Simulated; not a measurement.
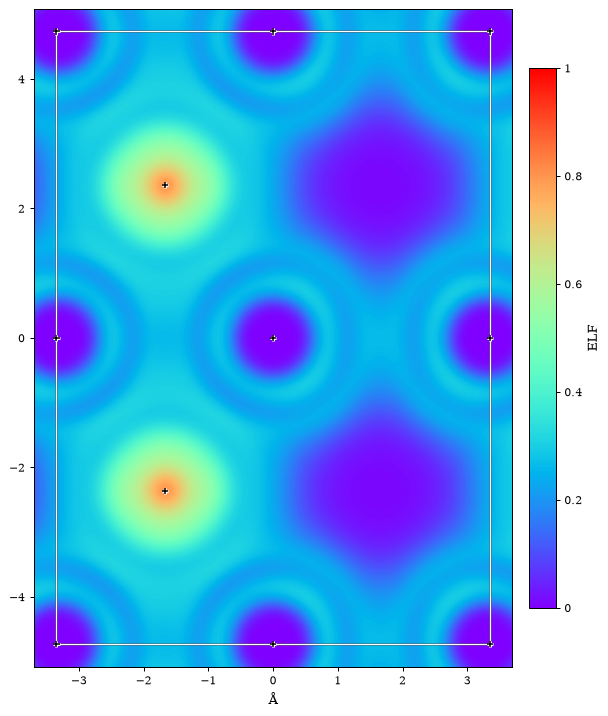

The ELF on a plane through atoms (crosses mark nuclei in the plane).

Method: DFT PBE, scalar-relativistic, plane waves, PAW.

Candidates:
A. LiCl, a = 5.15 Å, b = 5.15 Å, c = 5.15 Å, α = 90.00°, β = 90.00°, γ = 90.00°. Space group Fm-3m.
B. In2Au, a = 6.69 Å, b = 6.69 Å, c = 6.69 Å, α = 90.00°, β = 90.00°, γ = 90.00°. Space group Fm-3m; computed without spin polarisation.
C. ZrO2, a = 5.12 Å, b = 5.12 Å, c = 5.12 Å, α = 90.00°, β = 90.00°, γ = 90.00°. Space group Fm-3m.

Q: Which candidate gave the map?

A: Candidate B: In2Au on the (101) plane of the conventional cell, which holds In and Au. In–Au (2.90 Å): the ELF is about 0.30 at the midpoint (no localised pair shows between them).

Time and hardware: 3 timed runs behind this (PBE cell relaxation; inputs of 2 to 3 atoms) took 1.9 to 19 s of wall time each, on one thread of various Arm Neoverse processors. The hosts were shared, and the program was a development build.
